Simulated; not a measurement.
System: Ge₂Sb₂Te₅.

```
Ge Sb Te
1.0
     4.20246    0.00000    0.00000
    -2.10123    3.63944    0.00000
     0.00000    0.00000   17.09997
Ge Sb Te
2 2 5
Direct
  0.00000 0.00000 0.33809
  0.00000 0.00000 0.66191
  0.33333 0.66667 0.11674
  0.66667 0.33333 0.88326
  0.00000 0.00000 0.00000
  0.33333 0.66667 0.78107
  0.66667 0.33333 0.21893
  0.33333 0.66667 0.42071
  0.66667 0.33333 0.57929
```

Space group P-3m1; a cell that goes back to a database of computed crystals (as listed there, or changed since), not necessarily the ambient phase.

Computed with an electronic-structure code, DFT PBEsol, scalar-relativistic, plane waves, PAW.

Question: What can the converged valence pseudo-density and electron localisation function tell about the bonding?

Answer: Ge–Te (2.81 Å): ρ is about 0.36 e/Å³ halfway; the ELF peaks at about 0.70 in the valence shell of Te, 1.3 Å from its nucleus, and is about 0.70 at the midpoint.
Sb–Te (2.99 Å): ρ at the midpoint is about 0.31 e/Å³; the ELF peaks at about 0.65 in the valence shell of Te, 1.3 Å from its nucleus, and is about 0.60 at the midpoint.
Sb–Te (3.14 Å): the density is about 0.24 e/Å³ at the midpoint; the ELF peaks at about 0.60 in the valence shell of Te, 1.3 Å from its nucleus, and is about 0.45 at the midpoint.
Ge–Te (3.17 Å): ρ is about 0.19 e/Å³ halfway; the ELF is about 0.35 at the midpoint.

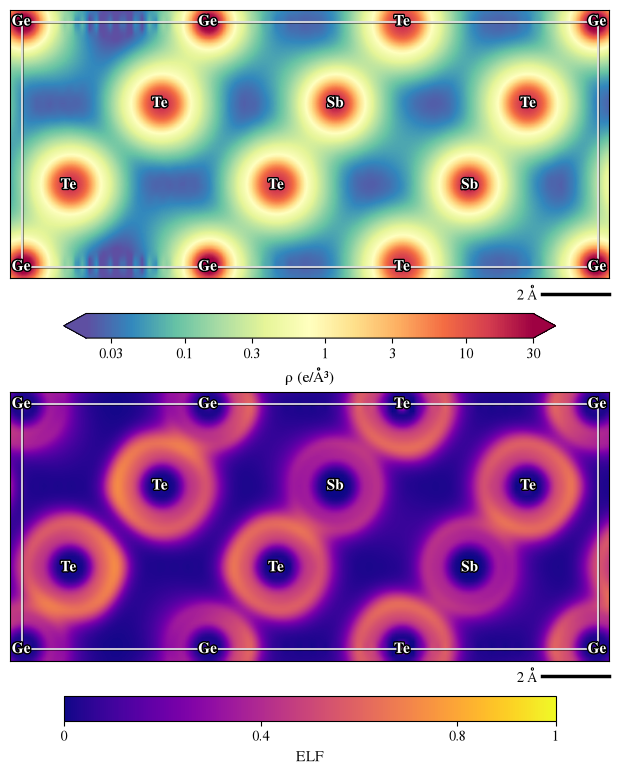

Computed valence pseudo-density and electron localisation function on the (110) plane of the conventional cell, in this order. 

The density is the valence pseudo-density of a PAW calculation; it isn't the true density close to the nuclei.

A run of the PBEsol cell relaxation behind this (9 atoms in its input) took 3.3 min on 2 threads of Arm Neoverse V2, with a peak memory of 1 GiB. The command was `dft run input.yaml --threads 2 --pin off --max-ram 5120MiB --backend cpu --events-out ev --progress --plain --runs-dir out`. The host was shared with other jobs. The program was a development build.
